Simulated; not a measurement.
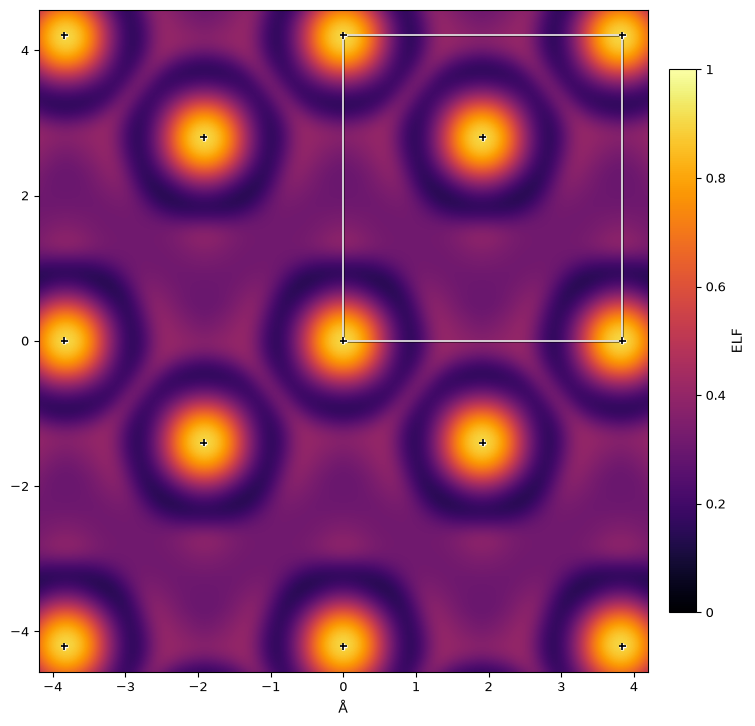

The electron localisation function on a plane through atoms (crosses mark nuclei in the plane).

Computed with DFT PBEsol, scalar-relativistic, plane waves, PAW.

Candidates:
A. Zr2N, a = 5.37 Å, b = 5.37 Å, c = 3.27 Å, α = 90.00°, β = 90.00°, γ = 90.00°. Space group Pnnm; a cell that goes back to a database of computed crystals (as listed there, or changed since), not necessarily the ambient phase.
B. Ru, a = 4.25 Å, b = 4.66 Å, c = 4.66 Å, α = 120.00°, β = 90.00°, γ = 90.00°. Space group P6₃/mmc; a cell that goes back to a database of computed crystals (as listed there, or changed since), not necessarily the ambient phase; computed without spin polarisation.
C. Fe, a = 3.84 Å, b = 4.21 Å, c = 4.21 Å, α = 120.00°, β = 90.00°, γ = 90.00°. Space group P6₃/mmc; a cell that goes back to a database of computed crystals (as listed there, or changed since), not necessarily the ambient phase; the program warned that a starting moment wasn't kept; spin-polarised, but the moments vanished.

> Which candidate gave the map?

Candidate C: Fe on the (001) plane of the calculation cell, which holds Fe. Fe–Fe (2.38 Å): the ELF is about 0.30 at the midpoint.

Wall-clock times with 6 atoms in the input: PBEsol single point, 41 s on 2 threads; PBEsol cell relaxation (2 runs), 2.2 to 3.6 min each on one thread. They ran on Intel Xeon Platinum 8259CL (Skylake/Cascade Lake). The times give a sense of scale, and aren't a controlled comparison. The hosts were shared, and the program was a development build.
